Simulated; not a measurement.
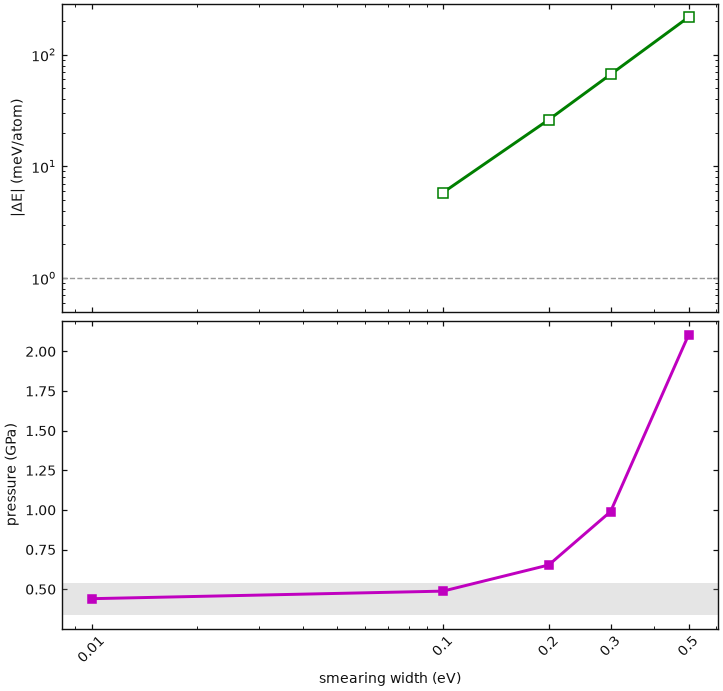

One cell, run at 5 values of the smearing width.
- system: Hf₂Si (I4/mcm, 6 atoms in the cell)
- method: DFT r2SCAN, scalar-relativistic, plane waves, PAW; cutoff 500 eV, 10×10×10 k-mesh, Fermi–Dirac smearing
ΔE is the free energy less its value at the smallest setting, 0.01 eV.
Dashed lines or grey bands mark the tolerance: 1 meV/atom and 0.1 GPa.
On logarithmic panels, open markers lie below the reference value and filled ones above.

**What is enough for the free energy to 1 meV/atom?**

The free energy at the last setting but one, 0.1 eV, is still more than 1 meV/atom from the smallest setting's value, so the scan doesn't show it converged. It is off by 220 meV/atom at 0.5 eV, 26 meV/atom at 0.2 eV and 5.8 meV/atom at 0.1 eV (always below it). The free energy falls with the width because it holds the −TS term of the fractional occupations.

**How does the pressure behave (tolerance 0.1 GPa)?**

The pressure is within 0.1 GPa of the smallest setting's value from 0.1 eV down. It is 2.10 GPa at 0.5 eV, 0.99 GPa at 0.3 eV, 0.65 GPa at 0.2 eV and 0.44 GPa at 0.01 eV.

Cost: 5 timed runs behind this (r2SCAN single point; inputs of 6 atoms) took 45 to 72 s of wall time each (median 57 s), on one thread of virtual AMD Turin (Zen 5). Launch command: `dft run input.yaml --threads 1 --pin off --max-ram 2560MiB --backend cpu --events-out ev --progress --plain --runs-dir out`. The hosts were shared, and the program was a development build.
